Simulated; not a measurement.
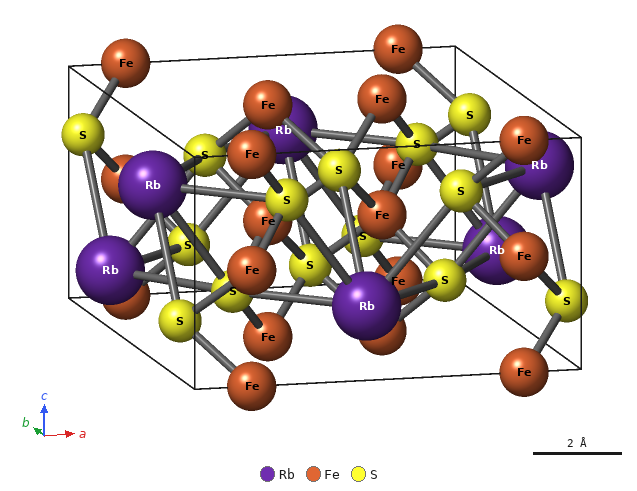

The image is a ball-and-stick drawing of a crystal, viewed slightly off an axis. The edges of the conventional unit cell are marked. Cell: a = 9.14 Å, b = 11.15 Å, c = 5.40 Å, α = 90.00°, β = 90.00°, γ = 90.00°.

Where the cell comes from: a structure as deposited in the Crystallography Open Database, scaled to 97.5 % of the listed volume. No relaxation was applied. It went into a calculation with the program.

Explain the picture.

The structure is one of RbFe₂S₃. The lattice is base-centred orthorhombic and the space group Cmcm (No. 63). The cell has 24 atoms, namely 4 Rb, 8 Fe, 12 S. The neighbours of Rb are ten S at about 3.5 to 3.7 Å. Around each Fe lie four S in a distorted tetrahedral arrangement at about 2.2 to 2.3 Å. S takes two kinds of site: 4c with four Fe and two Rb in a distorted trigonal prismatic arrangement (about 2.3 Å to Fe, 3.6 Å to Rb); 8g with four Rb and two Fe (about 3.5 to 3.7 Å to Rb, 2.2 Å to Fe). Not all metal-metal contacts are counted. With all bonds counted the structure is a three-dimensional framework. Leaving out the bonds to Rb, what remains is Fe2S3 chains along [001].

The calculation: DFT, PAW plane waves, PBEsol+U, with cutoff 420 eV, k-points about 0.30 Å⁻¹ apart, cold smearing of 0.05 eV, U_eff = 4.97 eV on Fe d, collinear spins.

Which atoms carry magnetic moments in this run, and how do they order?

The state reached is antiferromagnetic. Sizes: Fe 3.0 μB; net moment 0.0 μB in the run's cell of 12 atoms.

What does the calculation say: metal or gapped?

A semiconductor at this level, with a gap of 1.10 eV on the k-mesh.

What charge does Bader's analysis assign to each element?

Rb +0.83 e; Fe +0.88 e; S -0.88 to -0.82 e.

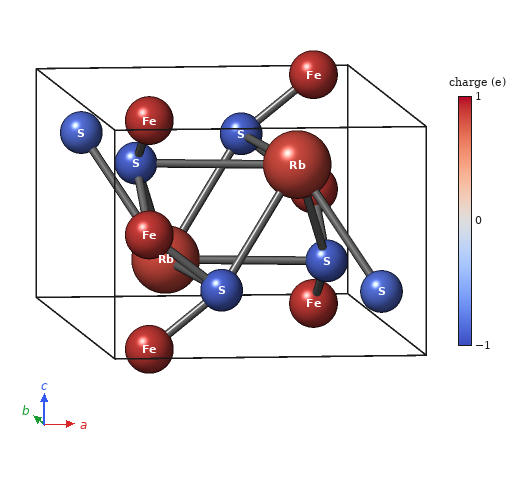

The atoms coloured by those charges. The run's cell of 12 atoms is drawn, so axes and origin can differ from the first picture.

Is the structure in equilibrium?

No. The largest force is 1.29 eV/Å, on S. The pressure is 4.1 GPa, so the cell would expand.

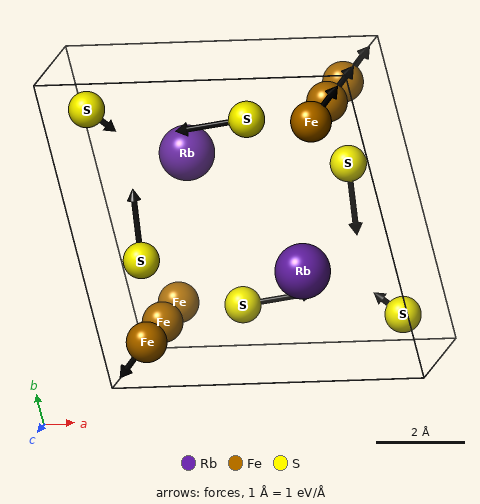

The forces as arrows. The run's cell of 12 atoms is drawn, so axes and origin can differ from the first picture.

Run time: the run behind this (12 atoms in its input) took 5.7 min (wall time) on 2 threads (processor not recorded). The program was a development build.
